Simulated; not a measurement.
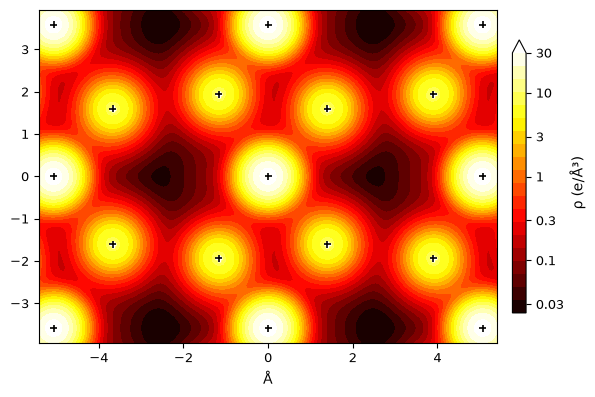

The valence pseudo-density on a plane through atoms (crosses mark nuclei in the plane).

The calculation used an electronic-structure code, DFT PBEsol, scalar-relativistic, plane waves, PAW.

Candidates:
A. MgO, a = 4.21 Å, b = 4.21 Å, c = 4.21 Å, α = 90.00°, β = 90.00°, γ = 90.00°. Space group Fm-3m; a generated structure, not necessarily the stable one.
B. Ti3AlC2, a = 3.05 Å, b = 3.05 Å, c = 18.50 Å, α = 90.00°, β = 90.00°, γ = 120.00°. Space group P6₃/mmc; computed without spin polarisation.
C. HfO2, a = 5.07 Å, b = 5.07 Å, c = 5.07 Å, α = 90.00°, β = 90.00°, γ = 90.00°. Space group P-43m; a generated structure, not necessarily the stable one.

Which candidate gave the map?

Candidate C: HfO2 on the (11̄0) plane of the conventional cell, which holds Hf and O. Hf–O (2.02 Å): ρ is about 0.95 e/Å³ halfway. Hf–O (2.13 Å): ρ at the midpoint is about 0.69 e/Å³.

Cost: 3 timed runs behind this (PBEsol cell relaxation; inputs of 8 to 12 atoms) took 3.2 to 92 s of wall time each, on 4 threads of Intel Xeon 6975P-C (Granite Rapids). The hosts were shared with other jobs. The program was a development build.
